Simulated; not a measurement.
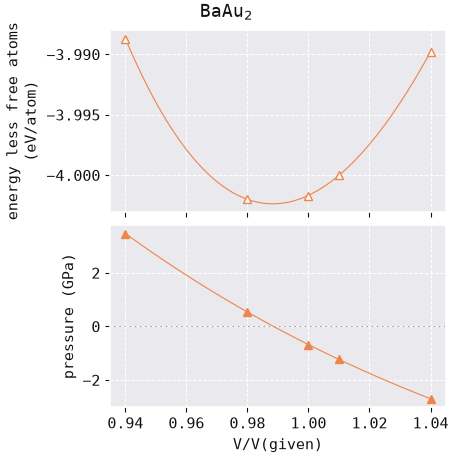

The picture above shows the energy less free atoms and pressure against V/V(given) for BaAu₂, space group P6/mmm (No. 191).

The given structure:
```yaml
crystal:
  lattice:
    - [4.80400, 0.00000, 0.00000]
    - [-2.40200, 4.16039, 0.00000]
    - [0.00000, 0.00000, 4.11900]
  atoms:
    - { symbol: Ba, position: [0.00000, 0.00000, 0.00000] }
    - { symbol: Au, position: [0.33333, 0.66667, 0.50000] }
    - { symbol: Au, position: [0.66667, 0.33333, 0.50000] }
```

Calculation: periodic Kohn-Sham DFT of a crystal at fixed atoms, scaled to the stated factor times the given cell; pressure positive in compression, energy less spherical unpolarised free atoms. Level: PBEsol, no spin-orbit coupling.

| setting | value |
| --- | --- |
| method | all-electron LAPW |
| relativity | scalar |
| k mesh | 9×9×9 |
| occupations | Fermi–Dirac |
| smearing width | 0.03 eV |
| basis error target | 1 (meV/atom) |
| nucleus | Gaussian |

V(given) is 27.44 Å³/atom.

Give the values behind the plot as a table.

```json
{"V/V(given)": "0.94", "energy less free atoms (eV/atom)": "-3.9887", "pressure (GPa)": "3.467"}
{"V/V(given)": "0.98", "energy less free atoms (eV/atom)": "-4.0020", "pressure (GPa)": "0.535"}
{"V/V(given)": "1.00", "energy less free atoms (eV/atom)": "-4.0017", "pressure (GPa)": "-0.681"}
{"V/V(given)": "1.01", "energy less free atoms (eV/atom)": "-4.0000", "pressure (GPa)": "-1.235"}
{"V/V(given)": "1.04", "energy less free atoms (eV/atom)": "-3.9898", "pressure (GPa)": "-2.703"}
```

Keep in mind: no spin-orbit coupling on heavy atoms; the atomic fractions, and in a volume scan the shape, are frozen while scaling, which makes layered, chain and framework solids too stiff.

Timing: 5 timed runs behind this (inputs of 3 atoms) took 1.8 to 3.5 min of wall time each (median 1.8 min), on one thread of Arm Neoverse V1. Launch command: `dft run input.yaml --threads 1 --pin off --max-ram 4096MiB --backend cpu --events-out ev --progress --plain --runs-dir out`. The hosts were shared, so the times are rough. The program was a development build.
